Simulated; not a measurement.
**Band-structure calculation of Ir**

System: Ir (Fm-3m, 1 atom in the cell).
Method: DFT PBE, scalar-relativistic, plane waves, PAW, no spin polarisation.

The structure derives from an entry of the Crystallography Open Database. Figures and captions count atoms from 1; the log counts them from 0 in places.

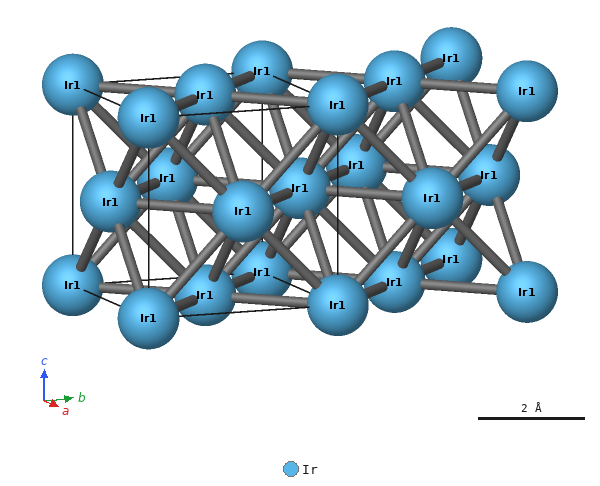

**Figure 1.** The input geometry (ball-and-stick view of the cell 4 times as large as that of the calculation, set on its symmetry axes, repeated 1 × 2 × 1, seen slightly off an axis; atoms are numbered from 1 in the order of the input).

Key numbers:

```json
{"quantity": "outcome", "value": "converged"}
{"quantity": "space group (tolerance 0.01 Å)", "value": "Fm-3m (225)"}
{"quantity": "electrons treated", "value": "17"}
{"quantity": "free energy", "value": "−11935.3134 eV"}
{"quantity": "Fermi energy", "value": "25.077 eV"}
{"quantity": "gap on the k-point mesh", "value": "none (metallic)"}
{"quantity": "pressure", "value": "−0.02 GPa"}
{"quantity": "largest force (length of the vector)", "value": "under 0.001 eV/Å"}
{"quantity": "hardware", "value": "1 thread of Arm Neoverse V1, 24 GiB of memory available, shared host"}
{"quantity": "wall time", "value": "11 s"}
{"quantity": "peak memory", "value": "0.32 GiB"}
```

Spin–orbit coupling is left out, which matters for Ir.

Input:
```yaml
crystal:
  lattice:
    - [0.0, 1.9353304886, 1.9353304886]
    - [1.9353304886, 0.0, 1.9353304886]
    - [1.9353304886, 1.9353304886, 0.0]
  atoms:
    - { symbol: Ir, position: [0.0, 0.0, 0.0] }
basis:
  ecutwfc: 420
kpoints:
  mp_grid: { grid: [18, 18, 18] }
  band_path:
    path:
      - [[0.0, 0.0, 0.0], [0.5, 0.0, 0.5], [0.625, 0.25, 0.625]]
      - [[0.375, 0.375, 0.75], [0.0, 0.0, 0.0], [0.5, 0.5, 0.5], [0.5, 0.25, 0.75], [0.5, 0.0, 0.5]]
    npoints: 14
hamiltonian:
  xc: pbe
scf:
  occupations: { method: gaussian, width: 0.1 }
  n_extra_bands: 6
output:
  forces: true
  stress: true
  eigenvalues: true
  populations: true
  dos: { projected: true, de: 0.02, nscf_kmesh: { grid: [27, 27, 27] } }
  bader: true
  write_density: true
  write_potential: true
  elf: true
  volumetric_format: npy
```

Command:
```bash
dft run input.yaml --threads 1 --pin off --max-ram 2560MiB --backend cpu --events-out ev --progress --plain --runs-dir out
```

Log:
```
scf.n_extra_bands = 6 over 9 filled bands (N_el = 17.0): the run solves 15 bands
Engine: dft, aarch64-unknown-linux-gnu
Pseudopotentials: kind: paw
Pseudopotential: Ir, paw, valence charge 17, recommended cutoff 420 eV (normal), Ir.paw
Functional definition: PBE
  parameter kappa = 0.804
  parameter beta = 0.06672455060314922
  exchange = pbe_x(kappa = kappa, mu = beta*pi^2/3)
  correlation = pbe_c(beta = beta)
Crystal: 1 atoms, lattice volume = 14.498 Å³
Basis set: ecut = 420 eV, 283 PW (Γ), exchange–correlation on 40×40×40 points (8 copies of the dense FFT grid, shifted against one another)
Bands: 15, of which v1, the nominal top of the filled ones, is band 9 counted from 1 (8 counted from 0)
Symmetry: 48 space group operations
Space group: Fm-3m (ITA 225), of the structure as read, at distance tolerance 2.4e-5 Å
k-points: 195 of 5832
Non-local potential: Ir, projectors of the file, l = 0: 3, l = 1: 2, l = 2: 2, l = 3: 1
PAW form: soft (Blöchl's): semilocal exchange-correlation on the pseudo side does not see the compensation charge
PAW one-centre angular grid: Ir, 590 points (default); XC on 64 Gauss nodes
Initial density: superposition of atomic densities (neutral atoms: chi_scale 0, normalization atom), corrected by the library's trained network
Initial wavefunctions: pseudopotential atomic-orbital guess
Functional: x = pbe(κ = 0.804, μ = 0.2195149727645171), c = pbe(β = 0.06672455060314922)
SCF iter   1: F=—  HF=-11935.312705 eV  |F-HF|=—  |Δ(HF+E_count)|=         —  Δρ=3.93e-3  dr2=2.99e-4  ethr=1.77e-3  ⟨swp⟩=5.0  Hψ=15219  notcnv=0  defer=108
preconditioner: auto → none  [metal: Δε(μ)=0.009 eV  Ē_g=17.907 eV  σ=0.100 eV  W_gap=0.05  n_scr=0 (ndim 8)  ℏωp=29.3 eV  f_vac=0.000  D(μ)=1.06/eV (n_scr^D=14)]
SCF iter   2: F=—  HF=-11935.313101 eV  |F-HF|=—  |Δ(HF+E_count)|=   3.96e-4  Δρ=2.07e-3  dr2=1.09e-4  ethr=1.76e-6  ⟨swp⟩=2.5  Hψ=5882  notcnv=0  defer=121
SCF iter   3: F=—  HF=-11935.313367 eV  |F-HF|=—  |Δ(HF+E_count)|=   2.66e-4  Δρ=7.17e-4  dr2=2.05e-5  ethr=6.44e-7  ⟨swp⟩=2.0  Hψ=3545  notcnv=0  defer=121
SCF iter   4: F=—  HF=-11935.313395 eV  |F-HF|=—  |Δ(HF+E_count)|=   2.81e-5  Δρ=1.51e-4  dr2=3.23e-6  ethr=1.21e-7  ⟨swp⟩=2.3  Hψ=3846  notcnv=0  defer=121
SCF iter   5: F=—  HF=-11935.313394 eV  |F-HF|=—  |Δ(HF+E_count)|=   9.94e-7  Δρ=5.09e-5  dr2=3.42e-7  ethr=1.90e-8  ⟨swp⟩=2.1  Hψ=3402  notcnv=0  defer=121
SCF iter   6: F=-11935.313394 eV  HF=-11935.313394 eV  |F-HF|=2.18e-11  |Δ(HF+E_count)|=   1.11e-7  Δρ=1.02e-6  dr2=5.37e-11  ethr=5.88e-10  ⟨swp⟩=10.5  Hψ=16321  notcnv=0
SCF 1 converged in 6 iterations: F = -11935.313394 eV  dr2 = 5.37e-11
  greatest PAW one-centre occupation: 1.000 electrons in one spin orbital (limit 2), on the Ir atom at site 0 (counted from 0), in its partial waves of l = 0
```

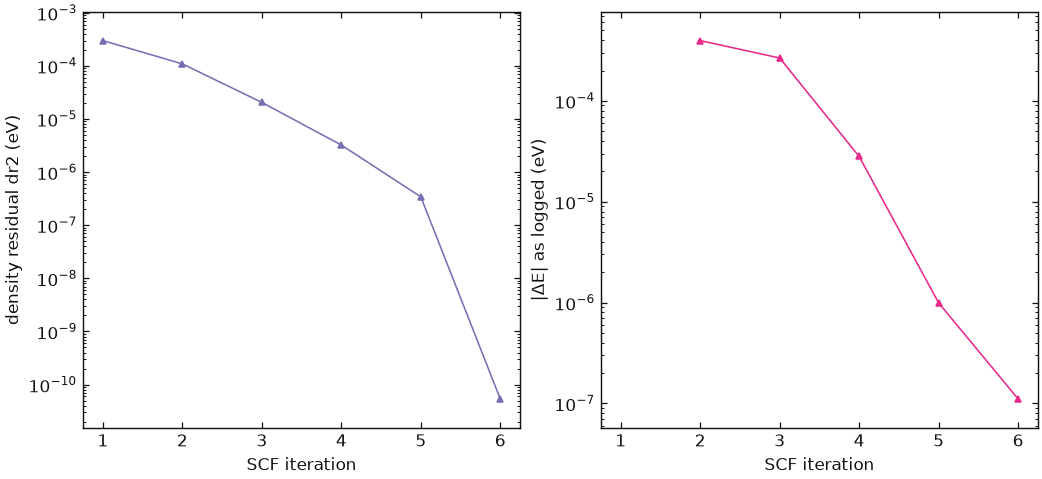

**Figure 2.** Convergence of the self-consistent field: density residual dr2 and size of the energy change against the SCF iteration. The residual falls at every step.

```
NSCF: frozen V_eff on 86 k-points
NSCF: frozen V_eff on 560 k-points
SCF converged after 6 iterations
Free energy (F): -11935.313394 eV
Harris-Foulkes:  -11935.313394 eV  (|F-HF|=2.18e-11)
Internal energy: -11935.308092 eV  (E = F + TS)
E sigma→0 (E₀):  -11935.310743 eV
Entropy (-TS):   -0.005302 eV (-5.302 meV/atom)
Fermi energy:    25.076870 eV
--- Per-component energies (eV) ---
  E_band       = -93.848033
  E_kinetic    = 622.429913
  E_local      = -1091.716637  (includes V_loc(G=0)·N_el)
  E_nonlocal   = 72.521734
  E_hartree    = 417.300292
  E_xc         = -267.838444
  E_vxc        = -299.924617  (∫ρ·V_xc dr)
  E_paw        = -9223.323600  (= ΣΔE_a)
  E_vpaw       = -231.759212  (= ΣTr[D̂ρ^β])
  E_aug_tail   = 0.000054  (compensation charges beyond the density's cutoff)
  E_ewald      = -2464.681403
  E_smearing   = -0.005302  (= −TS)
  E_closure    = 0.000000  (closes the sum)
  Σ components = -11935.313394   (vs F -11935.313394, Δ=0.00e0)
--- Forces (eV/Å), atoms counted from 1 ---
  atom   1  Ir    -0.00000000     0.00000000    -0.00000000
  max |Σ_I F_I| component: 3.49e-32 eV/Å
--- Stress (GPa, compression-positive) ---
       -0.020470       0.000000       0.000000
        0.000000      -0.020470       0.000000
        0.000000       0.000000      -0.020470
  P = ⅓ Tr σ = -0.0205 GPa (-0.205 kbar)
--- Band table (eV; the first three rows and the last of 195) ---
  k-point 0: bands = ["-67.7589", "-24.2657", "-24.2657", "-24.2657", "14.1761", "21.2968", "21.2968", "21.2968", "23.8886", "23.8886", "38.7149", "44.0913", "44.0913", "44.0913", "49.4800"]
  k-point 1: bands = ["-67.7571", "-24.2884", "-24.2688", "-24.2688", "14.3110", "21.2250", "21.3546", "21.3546", "23.8509", "23.8509", "38.9463", "43.4449", "44.3135", "44.3135", "50.2633"]
  k-point 2: bands = ["-67.7521", "-24.3533", "-24.2778", "-24.2778", "14.7018", "21.0407", "21.5061", "21.5061", "23.7688", "23.7688", "39.5830", "42.1203", "44.9617", "44.9617", "51.6158"]
  k-point 194: bands = ["-67.6807", "-24.7802", "-24.7084", "-24.5413", "18.9271", "19.8465", "20.8664", "23.4078", "26.4744", "33.0045", "33.2213", "34.5065", "38.0563", "49.2325", "49.9619"]
--- Löwdin populations: 1 site ---
  site symbol       q [e]
     0     Ir     16.8021
  spilling = 0.011639 (of n_electrons = 17.000000)
--- Bader charges: 1 site ---
  site symbol  charge [e]  shift [e]
     0     Ir      0.0000     0.0000
  estimated error of the sums over rays = 6.3e-7 e
```

File bader_charges.tsv:
```
# site	symbol	x_ang	y_ang	z_ang	partial_charge_e	electrons	volume_ang3	relative_density_drop	shared_charge_e	partial_wave_shift_e
# quadrature_error_electrons = 6.3e-7
0	Ir	0.0000	0.0000	0.0000	0.00000	77.00000	14.50	-	0.00000	0.00000
```

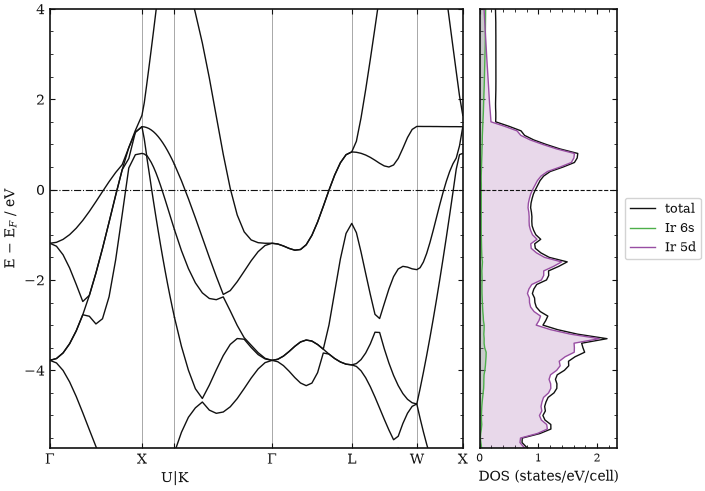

**Figure 3.** Band structure along Γ–X–U|K–Γ–L–W–X and density of states (projected on Löwdin-orthogonalised atomic shells), with energies from the Fermi level. Bands cross the Fermi level: a metal at this level of theory.

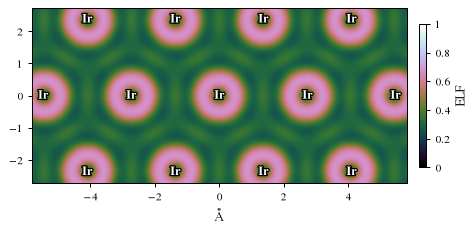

**Figure 4.** Electron localisation function on the (111) plane of the conventional cell. Atoms in the plane: Ir. Ir–Ir (2.74 Å): the ELF is about 0.35 at the midpoint (nearly free electrons, as in a simple metal). The strong features right at Ir lie inside the PAW spheres (semicore, d or f shells) and say nothing about bonding. The fields are those of the smooth PAW valence density.

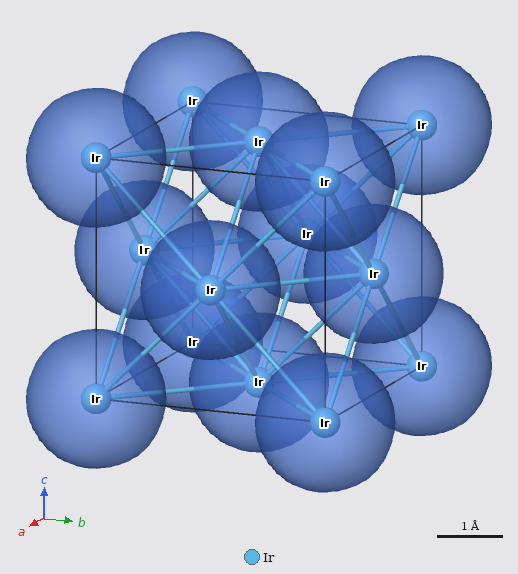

**Figure 5.** Isosurface of the valence electron density at 0.6 e/Å³ (blue), seen slightly off an axis. Sticks mark near contacts. The outline is the cell set on symmetry axes. At this value the density breaks into separate islands; it holds about 80 % of the electrons treated as valence (semicore included). It is pinched off along the Ir–Ir (2.74 Å) contacts. On the grid the lowest density along these lines, outside the cores, is 0.43 e/Å³ (Ir–Ir, 2.74 Å).
